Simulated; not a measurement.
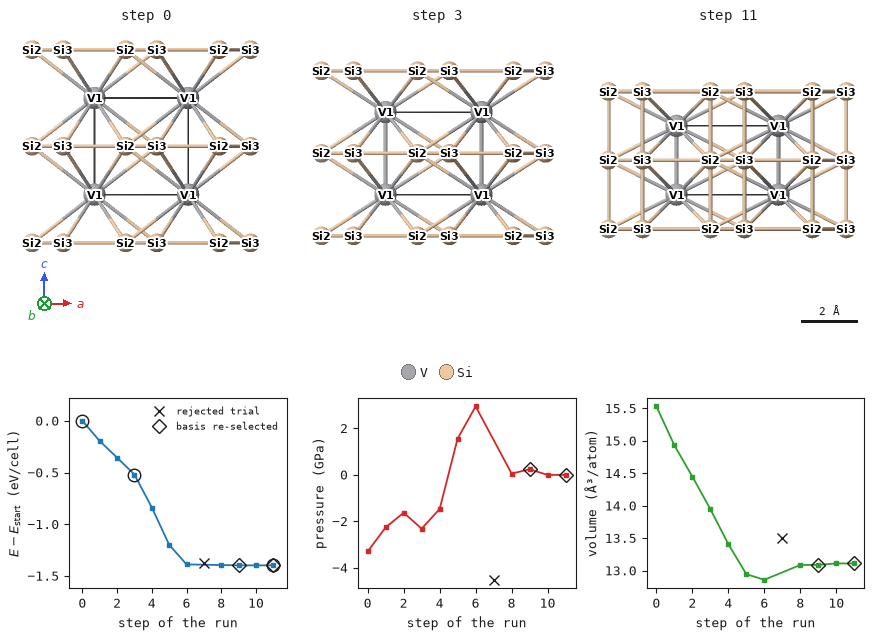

Frames of a relaxation of solid VSi₂ (a generated structure, set up in P6/mmm), marked on the history of the run. Style: ball-and-stick. Shown: the cell of the calculation, along the b axis.

Case: Sc → V on all its sites, cell and atoms relaxed.

Method: DFT PBE, scalar-relativistic, plane waves, PAW.

The input:
```yaml
crystal:
  lattice:
    - [3.9183863211, 0.0, 0.0]
    - [-1.9591931606, 3.3934220959, 0.0]
    - [0.0, 0.0, 3.5037137297]
  atoms:
    - { symbol: V, position: [0.0, 0.0, 0.0], spin: 2.18 }
    - { symbol: Si, position: [0.3333333333, 0.6666666667, 0.5] }
    - { symbol: Si, position: [0.6666666667, 0.3333333333, 0.5] }
basis:
  ecutwfc: 420
kpoints:
  mp_grid: { grid: [12, 12, 12] }
hamiltonian:
  xc: pbe
scf:
  occupations: { method: gaussian, width: 0.1 }
output:
  forces: true
  stress: true
  eigenvalues: true
  populations: true
magnetization:
  spin_polarized: true
relax:
  adjacent_minimum: "off"
  f_tol: 0.01
  max_steps: 60
  cell: { stress_tol: 0.1 }
```

Run as
```bash
dft run input.yaml --threads 1 --pin off --max-ram 2560MiB --backend cpu --events-out ev --progress --plain --runs-dir out
```

### Describe the path.

No atom moves by more than 0.005 Å relative to the cell. Cell: a = b 3.918 → 4.269 Å (+8.9 %), c 3.504 → 2.492 Å (−28.9 %). Volume −15.6 %. Near-neighbour distances that change, for instance: V1–V1 3.504 → 2.492 Å, Si2–Si2 3.504 → 2.492 Å, Si2–Si3 2.262 → 2.465 Å, V1–Si2 2.861 → 2.762 Å. The space group stays P6/mmm (No. 191). After 8 accepted moves (11 points after the start) the energy has fallen by 1.398 eV per cell of the calculation. All forces vanish by symmetry, so only the cell relaxes. The pressure goes from −3.30 to −0.01 GPa. The line search rejected the trial step at point 7 of the run, counted from 0. The SCF was repeated twice at an unchanged geometry on a basis and grid sized afresh for the cell, which shifted the energy by 3.0 meV per cell of the calculation at most. The program noted that the starting moments weren't kept. Cost: 3.2 min on 1 thread of Intel(R) Xeon(R) Platinum 8488C (Sapphire Rapids), on a shared host, peak memory 0.54 GiB. Energy changes below include the shifts from bases selected anew. From step 0 to 3: volume −10.2 %, energy −0.519 eV per cell of the calculation. From step 3 to 11: volume −6.0 %, energy −0.878 eV per cell of the calculation.

```tsv
step	E − E(0), meV/atom	pressure, GPa	volume, Å³/atom	note
0	0.00	-3.30	15.529	
1	-65.17	-2.26	14.928	
2	-118.75	-1.63	14.447	
3	-173.09	-2.32	13.945	
4	-279.49	-1.47	13.406	
5	-399.64	1.56	12.945	
6	-462.80	2.94	12.858	
7	-458.85	-4.51	13.495	rejected
8	-464.84	0.05	13.088	
9	-465.85	0.24	13.088	same geometry, new basis
10	-465.87	-0.01	13.110	
11	-465.87	-0.01	13.110	same geometry, new basis
```
